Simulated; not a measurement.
Structure data:

```
Ba S
1.0
     4.47148    0.00000    0.00000
    -2.23574    3.87241    0.00000
     0.00000    0.00000   11.28474
Ba S
3 3
Direct
  0.00000 0.00000 0.00000
  0.66667 0.33333 0.33333
  0.33333 0.66667 0.66667
  0.66667 0.33333 0.83333
  0.33333 0.66667 0.16667
  0.00000 0.00000 0.50000
```

Question: Characterise the structure given above.

Answer: The compound is BaS. It belongs to space group R-3m (No. 166) and has a rhombohedral (trigonal R) lattice. It has 6 atoms to the cell (3 Ba, 3 S). Each Ba atom is coordinated by six S in an octahedral arrangement at 3.19 Å. The S atoms are each bonded to six Ba in an octahedral arrangement at 3.19 Å. The bonds build a three-dimensional framework.

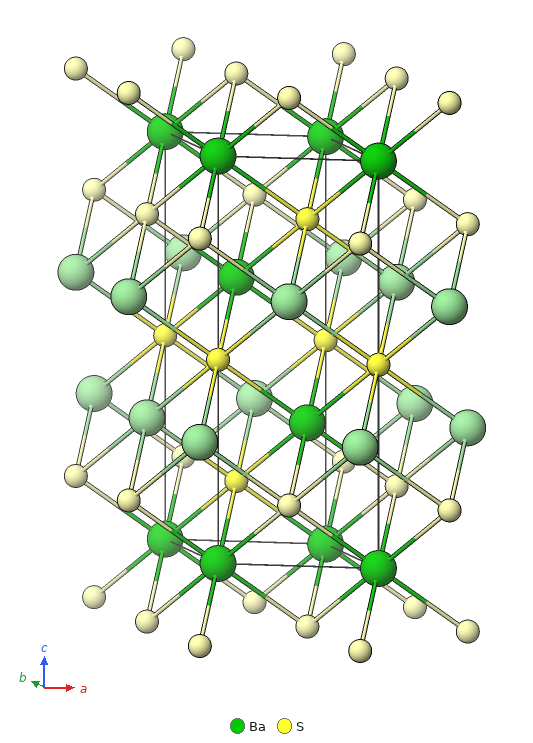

The figure gives a ball-and-stick picture of the atoms, viewed slightly off an axis. The lines enclose the conventional unit cell; boundary atoms appear with their images. The first bonded neighbours in the surrounding cells are also shown, in fainter colours. Colours: barium green, sulfur yellow.

Provenance: a structure as deposited in the Crystallography Open Database. The cell was then strained or its atoms displaced on purpose. The program was used for an electronic-structure calculation on it.

The run behind this (2 atoms in its input) needed 4.3 s (wall time) on one thread of Intel Xeon 6975P-C (Granite Rapids), with a peak memory of 0.48 GiB. Launch command: `dft run input.yaml --threads 1 --pin off --max-ram 3072MiB --backend cpu --events-out ev --progress --plain --runs-dir out`. The host was shared, and the program was a development build.
